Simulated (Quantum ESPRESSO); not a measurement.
# Molecular dynamics of TiAl (part 2 of 4)

The same run, continued: TiAl (2 atoms in the cell); Kohn-Sham DFT of a periodic cell, OLYP with D3, PseudoDojo 0.4.1 SR LDA stringent, no spin polarisation (Quantum ESPRESSO 7.5); cutoff 1142.88 eV, 6×6×5 k-mesh, fermi-dirac of 0.1 eV. The structure derives from an entry of the Crystallography Open Database. Some settings of this run were made unusual or wrong on purpose.

Geometry of the input (Å; fractional positions):
```
2.9012  0.0237  -0.0695
0.0237  2.8011  -0.0384
-0.0994  -0.0549  4.1304
Ti 0.0197  0.9926  0.0061
Al 0.4803  0.5074  0.4939
```

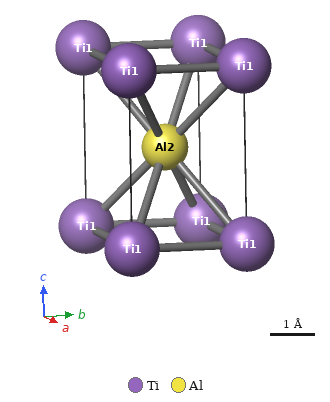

The structure as given in the input (ball-and-stick view of the cell of the calculation, seen slightly off an axis; atoms are numbered from 1 in the order of the input). An atom can appear more than once, as a periodic image.

**The program's output, continued**
```
   -63.4834 -39.1073 -38.9171 -38.9048  -1.8488  -1.6721  -1.4795  -1.1690
    -1.0227

          k = 0.0108-0.5144 0.2745 (  2933 PWs)   bands (ev):

   -63.4833 -39.1073 -38.9174 -38.9049  -1.8468  -1.6897  -1.4793  -1.1722
    -1.0054

          k = 0.1668-0.0014 0.0040 (  2951 PWs)   bands (ev):

   -63.5065 -38.9549 -38.9291 -38.9111  -2.2676  -1.5806  -1.3069  -1.1838
    -1.1561

          k = 0.1702 0.0005 0.1446 (  2943 PWs)   bands (ev):

   -63.5065 -38.9549 -38.9294 -38.9111  -2.2666  -1.5730  -1.3103  -1.1848
    -1.1568

          k = 0.1735 0.0024 0.2853 (  2930 PWs)   bands (ev):

   -63.5065 -38.9549 -38.9298 -38.9111  -2.2652  -1.5608  -1.3184  -1.1864
    -1.1580

          k = 0.1601-0.0052-0.2773 (  2935 PWs)   bands (ev):

   -63.5065 -38.9549 -38.9298 -38.9111  -2.2653  -1.5608  -1.3199  -1.1864
    -1.1581

          k = 0.1635-0.0033-0.1366 (  2954 PWs)   bands (ev):

   -63.5065 -38.9549 -38.9294 -38.9111  -2.2668  -1.5730  -1.3129  -1.1847
    -1.1569

          k = 0.1655 0.1714 0.0063 (  2934 PWs)   bands (ev):

   -63.4997 -38.9602 -38.9506 -38.9244  -2.0219  -1.5318  -1.3098  -1.2856
    -1.2709

          k = 0.1688 0.1733 0.1469 (  2927 PWs)   bands (ev):

   -63.4997 -38.9602 -38.9506 -38.9247  -2.0211  -1.5235  -1.3147  -1.2876
    -1.2708

          k = 0.1722 0.1752 0.2875 (  2928 PWs)   bands (ev):

   -63.4997 -38.9601 -38.9506 -38.9251  -2.0198  -1.5109  -1.3211  -1.2926
    -1.2725

          k = 0.1588 0.1676-0.2750 (  2942 PWs)   bands (ev):

   -63.4997 -38.9601 -38.9506 -38.9251  -2.0198  -1.5115  -1.3199  -1.2937
    -1.2737

          k = 0.1621 0.1695-0.1344 (  2941 PWs)   bands (ev):

   -63.4997 -38.9602 -38.9506 -38.9247  -2.0211  -1.5243  -1.3126  -1.2894
    -1.2730

          k = 0.1641 0.3441 0.0085 (  2943 PWs)   bands (ev):

   -63.4861 -39.0564 -38.9426 -38.9161  -1.6939  -1.5395  -1.4922  -1.2697
    -1.2483

          k = 0.1675 0.3460 0.1492 (  2939 PWs)   bands (ev):

   -63.4861 -39.0564 -38.9425 -38.9164  -1.6927  -1.5478  -1.4920  -1.2681
    -1.2430

          k = 0.1708 0.3479 0.2898 (  2933 PWs)   bands (ev):

   -63.4861 -39.0563 -38.9425 -38.9168  -1.6906  -1.5584  -1.4934  -1.2732
    -1.2287

          k = 0.1574 0.3403-0.2727 (  2932 PWs)   bands (ev):

   -63.4861 -39.0563 -38.9425 -38.9168  -1.6906  -1.5566  -1.4945  -1.2756
    -1.2276

          k = 0.1608 0.3422-0.1321 (  2946 PWs)   bands (ev):

   -63.4861 -39.0564 -38.9425 -38.9164  -1.6926  -1.5445  -1.4943  -1.2731
    -1.2401

          k = 0.1709-0.5195-0.0028 (  2946 PWs)   bands (ev):

   -63.4793 -39.1043 -38.9385 -38.9119  -1.6523  -1.6334  -1.5890  -1.2499
    -1.0201

          k = 0.1743-0.5176 0.1378 (  2938 PWs)   bands (ev):

   -63.4792 -39.1043 -38.9385 -38.9122  -1.6627  -1.6323  -1.5881  -1.2521
    -1.0101

          k = 0.1776-0.5157 0.2785 (  2944 PWs)   bands (ev):

   -63.4792 -39.1042 -38.9385 -38.9126  -1.6754  -1.6300  -1.5883  -1.2574
    -0.9946

          k = 0.1642-0.5233-0.2841 (  2952 PWs)   bands (ev):

   -63.4792 -39.1042 -38.9385 -38.9126  -1.6728  -1.6300  -1.5893  -1.2586
    -0.9950

          k = 0.1676-0.5214-0.1434 (  2944 PWs)   bands (ev):

   -63.4792 -39.1043 -38.9385 -38.9122  -1.6578  -1.6323  -1.5902  -1.2539
    -1.0108

          k = 0.1695-0.3468-0.0005 (  2949 PWs)   bands (ev):

   -63.4861 -39.0565 -38.9427 -38.9161  -1.6988  -1.5387  -1.4867  -1.2720
    -1.2462

          k = 0.1729-0.3449 0.1401 (  2941 PWs)   bands (ev):

   -63.4861 -39.0565 -38.9427 -38.9164  -1.6979  -1.5482  -1.4862  -1.2701
    -1.2407

          k = 0.1762-0.3430 0.2807 (  2931 PWs)   bands (ev):

   -63.4860 -39.0564 -38.9427 -38.9168  -1.6958  -1.5589  -1.4872  -1.2750
    -1.2266

          k = 0.1628-0.3506-0.2818 (  2926 PWs)   bands (ev):

   -63.4860 -39.0564 -38.9427 -38.9168  -1.6954  -1.5560  -1.4884  -1.2778
    -1.2257

          k = 0.1662-0.3487-0.1412 (  2937 PWs)   bands (ev):

   -63.4861 -39.0565 -38.9427 -38.9164  -1.6972  -1.5431  -1.4885  -1.2756
    -1.2381

          k = 0.1682-0.1741 0.0017 (  2953 PWs)   bands (ev):

   -63.4997 -38.9602 -38.9509 -38.9244  -2.0252  -1.5319  -1.3076  -1.2961
    -1.2573

          k = 0.1715-0.1722 0.1424 (  2944 PWs)   bands (ev):

   -63.4997 -38.9602 -38.9509 -38.9246  -2.0242  -1.5242  -1.3137  -1.2967
    -1.2581

          k = 0.1749-0.1703 0.2830 (  2934 PWs)   bands (ev):

   -63.4997 -38.9602 -38.9509 -38.9251  -2.0230  -1.5115  -1.3221  -1.2999
    -1.2591

          k = 0.1615-0.1779-0.2795 (  2939 PWs)   bands (ev):

   -63.4997 -38.9602 -38.9509 -38.9251  -2.0231  -1.5114  -1.3217  -1.3007
    -1.2593

          k = 0.1648-0.1760-0.1389 (  2951 PWs)   bands (ev):

   -63.4997 -38.9602 -38.9509 -38.9246  -2.0245  -1.5240  -1.3126  -1.2983
    -1.2583

          k = 0.3337-0.0027 0.0080 (  2949 PWs)   bands (ev):

   -63.4981 -39.0185 -38.9242 -38.9063  -2.1459  -1.4894  -1.3006  -1.2630
    -1.1544

          k = 0.3370-0.0008 0.1486 (  2947 PWs)   bands (ev):

   -63.4981 -39.0184 -38.9244 -38.9063  -2.1447  -1.4976  -1.3005  -1.2535
    -1.1562

          k = 0.3404 0.0011 0.2893 (  2940 PWs)   bands (ev):

   -63.4981 -39.0184 -38.9249 -38.9063  -2.1432  -1.5132  -1.3003  -1.2378
    -1.1591

          k = 0.3270-0.0065-0.2733 (  2955 PWs)   bands (ev):

   -63.4981 -39.0184 -38.9249 -38.9063  -2.1434  -1.5148  -1.3003  -1.2375
    -1.1591

          k = 0.3303-0.0046-0.1326 (  2954 PWs)   bands (ev):

   -63.4981 -39.0184 -38.9244 -38.9063  -2.1450  -1.5001  -1.3005  -1.2531
    -1.1562

          k = 0.3323 0.1700 0.0103 (  2942 PWs)   bands (ev):

   -63.4914 -39.0140 -38.9549 -38.9195  -1.8573  -1.4760  -1.4399  -1.2718
    -1.2447

          k = 0.3356 0.1719 0.1509 (  2940 PWs)   bands (ev):

   -63.4913 -39.0139 -38.9549 -38.9198  -1.8559  -1.4841  -1.4392  -1.2742
    -1.2359

          k = 0.3390 0.1738 0.2915 (  2945 PWs)   bands (ev):

   -63.4913 -39.0139 -38.9549 -38.9202  -1.8538  -1.4959  -1.4398  -1.2798
    -1.2210

          k = 0.3256 0.1662-0.2710 (  2953 PWs)   bands (ev):

   -63.4913 -39.0139 -38.9549 -38.9202  -1.8539  -1.4953  -1.4408  -1.2807
    -1.2206

          k = 0.3289 0.1681-0.1304 (  2948 PWs)   bands (ev):

   -63.4913 -39.0139 -38.9549 -38.9198  -1.8561  -1.4826  -1.4413  -1.2760
    -1.2350

          k = 0.3309 0.3427 0.0125 (  2933 PWs)   bands (ev):

   -63.4778 -39.0506 -39.0049 -38.9113  -1.7104  -1.4997  -1.4296  -1.2713
    -1.2122

          k = 0.3343 0.3446 0.1532 (  2935 PWs)   bands (ev):

   -63.4778 -39.0506 -39.0049 -38.9116  -1.7097  -1.5062  -1.4346  -1.2706
    -1.2020

          k = 0.3376 0.3465 0.2938 (  2937 PWs)   bands (ev):

   -63.4778 -39.0506 -39.0048 -38.9120  -1.7068  -1.5168  -1.4442  -1.2697
    -1.1857

          k = 0.3242 0.3389-0.2687 (  2947 PWs)   bands (ev):

   -63.4778 -39.0506 -39.0048 -38.9120  -1.7057  -1.5168  -1.4452  -1.2697
    -1.1859

          k = 0.3276 0.3408-0.1281 (  2947 PWs)   bands (ev):

   -63.4778 -39.0506 -39.0049 -38.9116  -1.7080  -1.5062  -1.4362  -1.2706
    -1.2023

          k = 0.3377-0.5209 0.0012 (  2943 PWs)   bands (ev):

   -63.4710 -39.0981 -39.0006 -38.9072  -1.8326  -1.6080  -1.4129  -1.2062
    -0.9627

          k = 0.3411-0.5190 0.1418 (  2943 PWs)   bands (ev):

   -63.4710 -39.0981 -39.0006 -38.9074  -1.8314  -1.6158  -1.4173  -1.2000
    -0.9577

          k = 0.3444-0.5171 0.2825 (  2947 PWs)   bands (ev):

   -63.4710 -39.0981 -39.0005 -38.9078  -1.8279  -1.6275  -1.4258  -1.1901
    -0.9499

          k = 0.3310-0.5247-0.2801 (  2946 PWs)   bands (ev):

   -63.4710 -39.0981 -39.0005 -38.9078  -1.8270  -1.6270  -1.4267  -1.1899
    -0.9504

          k = 0.3344-0.5228-0.1394 (  2951 PWs)   bands (ev):

   -63.4710 -39.0981 -39.0005 -38.9074  -1.8300  -1.6149  -1.4187  -1.1997
    -0.9585

          k = 0.3364-0.3482 0.0035 (  2958 PWs)   bands (ev):

   -63.4778 -39.0507 -39.0051 -38.9113  -1.7057  -1.5007  -1.4314  -1.2752
    -1.2098

          k = 0.3397-0.3463 0.1441 (  2954 PWs)   bands (ev):

   -63.4778 -39.0507 -39.0051 -38.9116  -1.7043  -1.5081  -1.4361  -1.2744
    -1.1997

          k = 0.3431-0.3444 0.2847 (  2944 PWs)   bands (ev):

   -63.4778 -39.0506 -39.0051 -38.9120  -1.7015  -1.5185  -1.4459  -1.2736
    -1.1832

          k = 0.3297-0.3520-0.2778 (  2931 PWs)   bands (ev):

   -63.4778 -39.0506 -39.0051 -38.9120  -1.7011  -1.5174  -1.4474  -1.2737
    -1.1831

          k = 0.3330-0.3501-0.1372 (  2943 PWs)   bands (ev):

   -63.4778 -39.0507 -39.0051 -38.9115  -1.7037  -1.5064  -1.4385  -1.2746
    -1.1995

          k = 0.3350-0.1754 0.0057 (  2950 PWs)   bands (ev):

   -63.4913 -39.0141 -38.9551 -38.9195  -1.8607  -1.4756  -1.4356  -1.2742
    -1.2421

          k = 0.3384-0.1735 0.1464 (  2953 PWs)   bands (ev):

   -63.4913 -39.0141 -38.9551 -38.9198  -1.8590  -1.4809  -1.4367  -1.2788
    -1.2326

          k = 0.3417-0.1716 0.2870 (  2950 PWs)   bands (ev):

   -63.4913 -39.0140 -38.9550 -38.9202  -1.8571  -1.4945  -1.4362  -1.2828
    -1.2186

          k = 0.3283-0.1792-0.2755 (  2943 PWs)   bands (ev):

   -63.4913 -39.0140 -38.9550 -38.9202  -1.8575  -1.4970  -1.4353  -1.2811
    -1.2189

          k = 0.3317-0.1773-0.1349 (  2958 PWs)   bands (ev):

   -63.4913 -39.0140 -38.9551 -38.9198  -1.8598  -1.4854  -1.4350  -1.2755
    -1.2338

          k =-0.5005 0.0041-0.0120 (  2946 PWs)   bands (ev):

   -63.4939 -39.0503 -38.9215 -38.9039  -2.1037  -1.5771  -1.3643  -1.1483
    -1.0859

          k =-0.4971 0.0060 0.1286 (  2955 PWs)   bands (ev):

   -63.4939 -39.0502 -38.9218 -38.9039  -2.1027  -1.5884  -1.3643  -1.1500
    -1.0751

          k =-0.4938 0.0079 0.2693 (  2954 PWs)   bands (ev):

   -63.4939 -39.0502 -38.9222 -38.9039  -2.1010  -1.6066  -1.3641  -1.1529
    -1.0575

          k =-0.5018 0.1768-0.0097 (  2954 PWs)   bands (ev):

   -63.4872 -39.0456 -38.9524 -38.9169  -1.8122  -1.5602  -1.5121  -1.2625
    -1.0716

          k =-0.4985 0.1787 0.1309 (  2951 PWs)   bands (ev):

   -63.4871 -39.0456 -38.9524 -38.9171  -1.8108  -1.5711  -1.5110  -1.2650
    -1.0615

          k =-0.4951 0.1806 0.2715 (  2947 PWs)   bands (ev):

   -63.4871 -39.0455 -38.9524 -38.9175  -1.8083  -1.5852  -1.5111  -1.2703
    -1.0455

          k =-0.5085 0.1730-0.2910 (  2952 PWs)   bands (ev):

   -63.4871 -39.0456 -38.9524 -38.9175  -1.8081  -1.5834  -1.5121  -1.2709
    -1.0457

          k =-0.5052 0.1749-0.1504 (  2954 PWs)   bands (ev):

   -63.4871 -39.0456 -38.9524 -38.9171  -1.8105  -1.5676  -1.5131  -1.2662
    -1.0619

          k =-0.5032 0.3495-0.0075 (  2946 PWs)   bands (ev):

   -63.4737 -39.0480 -39.0360 -38.9087  -1.8052  -1.5133  -1.4844  -1.2304
    -1.0188

          k =-0.4998 0.3514 0.1332 (  2950 PWs)   bands (ev):

   -63.4737 -39.0480 -39.0360 -38.9090  -1.8035  -1.5211  -1.4892  -1.2248
    -1.0134

          k =-0.4965 0.3533 0.2738 (  2937 PWs)   bands (ev):

   -63.4736 -39.0479 -39.0360 -38.9094  -1.8000  -1.5328  -1.4978  -1.2158
    -1.0048

          k =-0.5099 0.3457-0.2887 (  2953 PWs)   bands (ev):

   -63.4736 -39.0479 -39.0360 -38.9094  -1.7996  -1.5323  -1.4984  -1.2156
    -1.0052

          k =-0.5065 0.3476-0.1481 (  2953 PWs)   bands (ev):

   -63.4737 -39.0480 -39.0360 -38.9090  -1.8028  -1.5203  -1.4901  -1.2245
    -1.0140

          k =-0.4964-0.5141-0.0188 (  2944 PWs)   bands (ev):

   -63.4669 -39.0951 -39.0316 -38.9046  -1.9407  -1.5925  -1.4918  -1.0765
    -0.8457

          k =-0.4931-0.5122 0.1219 (  2954 PWs)   bands (ev):

   -63.4669 -39.0951 -39.0316 -38.9048  -1.9382  -1.5987  -1.4978  -1.0660
    -0.8456

          k =-0.4897-0.5103 0.2625 (  2944 PWs)   bands (ev):

   -63.4669 -39.0950 -39.0315 -38.9052  -1.9342  -1.6087  -1.5075  -1.0489
    -0.8452

     the Fermi energy is   -38.7953 ev

!    total energy              =    -126.11111145 Ry
     estimated scf accuracy    <          1.6E-11 Ry
     smearing contrib. (-TS)   =      -0.01906771 Ry
     internal energy E=F+TS    =    -126.09204374 Ry

     convergence has been achieved in   7 iterations

     Forces acting on atoms (cartesian axes, Ry/au):

     atom    1 type  1   force =     0.04361039   -0.00002317   -0.11246438
     atom    2 type  2   force =    -0.04361039    0.00002317    0.11246438

     Total force =     0.170588     Total SCF correction =     0.000037

     Entering Dynamics:    iteration =    19
                           time      =   0.0368 pico-seconds

ATOMIC_POSITIONS (crystal)
Ti              -0.0078530505        0.9989404385        0.0071910747
Al               0.5291928124        0.4961285984        0.4919357581

     kinetic energy (Ekin) =           0.00708194 Ry
     temperature           =         745.43325254 K
     Ekin + Etot (const)   =        -126.10402951 Ry

     Linear momentum :    0.0000000000   -0.0000000000    0.0000000000

     second order wave-functions extrapolation
     second order charge density extrapolation

     negative rho (up, down):  1.237E-04 0.000E+00

     Self-consistent Calculation

     iteration #  1     ecut=    84.00 Ry     beta= 0.50
     Davidson diagonalization with overlap
     ethr =  1.00E-06,  avg # of iterations =  3.0

     Threshold (ethr) on eigenvalues was too large:
     Diagonalizing with lowered threshold

     Davidson diagonalization with overlap
     ethr =  6.64E-08,  avg # of iterations =  1.0

     negative rho (up, down):  5.418E-05 0.000E+00

     total energy              =    -126.10953702 Ry
     estimated scf accuracy    <       0.00000457 Ry

     iteration #  2     ecut=    84.00 Ry     beta= 0.50
     Davidson diagonalization with overlap
     ethr =  6.53E-08,  avg # of iterations =  1.0

     negative rho (up, down):  4.400E-05 0.000E+00

     total energy              =    -126.10953704 Ry
     estimated scf accuracy    <       0.00001934 Ry

     iteration #  3     ecut=    84.00 Ry     beta= 0.50
     Davidson diagonalization with overlap
     ethr =  6.53E-08,  avg # of iterations =  1.0

     negative rho (up, down):  2.605E-05 0.000E+00

     total energy              =    -126.10953869 Ry
     estimated scf accuracy    <       0.00000010 Ry

     iteration #  4     ecut=    84.00 Ry     beta= 0.50
     Davidson diagonalization with overlap
     ethr =  1.50E-09,  avg # of iterations =  1.0

     negative rho (up, down):  7.629E-06 0.000E+00

     total energy              =    -126.10953874 Ry
     estimated scf accuracy    <       0.00000009 Ry

     iteration #  5     ecut=    84.00 Ry     beta= 0.50
     Davidson diagonalization with overlap
     ethr =  1.35E-09,  avg # of iterations =  1.0

     End of self-consistent calculation

          k = 0.0000 0.0000 0.0000 (  2937 PWs)   bands (ev):

   -63.5153 -38.9385 -38.9254 -38.9179  -2.3634  -1.7137  -1.2184  -1.1860
    -1.1042

          k = 0.0034 0.0019 0.1406 (  2939 PWs)   bands (ev):

   -63.5153 -38.9387 -38.9255 -38.9179  -2.3626  -1.7068  -1.2204  -1.1877
    -1.1042

          k = 0.0067 0.0038 0.2813 (  2926 PWs)   bands (ev):

   -63.5153 -38.9392 -38.9255 -38.9179  -2.3612  -1.6957  -1.2238  -1.1906
    -1.1041

          k =-0.0014 0.1727 0.0023 (  2929 PWs)   bands (ev):

   -63.5085 -38.9674 -38.9338 -38.9212  -2.1615  -1.6213  -1.3108  -1.2140
    -1.1939

          k = 0.0020 0.1746 0.1429 (  2928 PWs)   bands (ev):

   -63.5085 -38.9674 -38.9341 -38.9212  -2.1608  -1.6135  -1.3148  -1.2153
    -1.1946

          k = 0.0053 0.1765 0.2835 (  2926 PWs)   bands (ev):

   -63.5085 -38.9673 -38.9345 -38.9213  -2.1596  -1.6011  -1.3224  -1.2173
    -1.1957

          k =-0.0081 0.1689-0.2790 (  2925 PWs)   bands (ev):

   -63.5085 -38.9673 -38.9345 -38.9213  -2.1596  -1.6013  -1.3231  -1.2172
    -1.1958

          k =-0.0047 0.1708-0.1384 (  2929 PWs)   bands (ev):

   -63.5085 -38.9674 -38.9341 -38.9212  -2.1608  -1.6137  -1.3160  -1.2150
    -1.1948

          k =-0.0027 0.3454 0.0045 (  2925 PWs)   bands (ev):

   -63.4949 -39.0640 -38.9255 -38.9134  -1.9164  -1.5509  -1.3926  -1.2749
    -1.1807

          k = 0.0006 0.3473 0.1452 (  2924 PWs)   bands (ev):

   -63.4949 -39.0640 -38.9258 -38.9134  -1.9152  -1.5594  -1.3925  -1.2656
    -1.1825

          k = 0.0040 0.3492 0.2858 (  2933 PWs)   bands (ev):

   -63.4948 -39.0639 -38.9261 -38.9135  -1.9136  -1.5743  -1.3924  -1.2507
    -1.1852

          k =-0.0094 0.3416-0.2767 (  2931 PWs)   bands (ev):

   -63.4948 -39.0639 -38.9261 -38.9135  -1.9137  -1.5751  -1.3924  -1.2505
    -1.1851

          k =-0.0061 0.3435-0.1361 (  2941 PWs)   bands (ev):

   -63.4949 -39.0640 -38.9258 -38.9134  -1.9154  -1.5607  -1.3925  -1.2654
    -1.1824

          k = 0.0041-0.5182-0.0068 (  2944 PWs)   bands (ev):

   -63.4880 -39.1121 -38.9213 -38.9095  -1.8548  -1.6661  -1.4845  -1.1717
    -1.0380

          k = 0.0074-0.5163 0.1338 (  2938 PWs)   bands (ev):

   -63.4880 -39.1120 -38.9216 -38.9095  -1.8535  -1.6771  -1.4844  -1.1736
    -1.0274

          k = 0.0108-0.5144 0.2745 (  2933 PWs)   bands (ev):

   -63.4880 -39.1120 -38.9219 -38.9095  -1.8515  -1.6946  -1.4843  -1.1768
    -1.0100

          k = 0.1668-0.0014 0.0040 (  2951 PWs)   bands (ev):

   -63.5112 -38.9595 -38.9337 -38.9157  -2.2726  -1.5853  -1.3118  -1.1882
    -1.1610

          k = 0.1702 0.0005 0.1446 (  2943 PWs)   bands (ev):

   -63.5111 -38.9595 -38.9340 -38.9157  -2.2716  -1.5777  -1.3152  -1.1892
    -1.1618

          k = 0.1735 0.0024 0.2853 (  2930 PWs)   bands (ev):
```

Time and hardware: the OLYP+D3 dynamics run behind this (2 atoms in its input) needed 3.2 min of wall time on one thread of Intel Xeon 6975P-C (Granite Rapids). Launch command: `OMP_NUM_THREADS=1 pw.x -in pw.in > pw.out`. The host was shared with other jobs, which can slow a run.
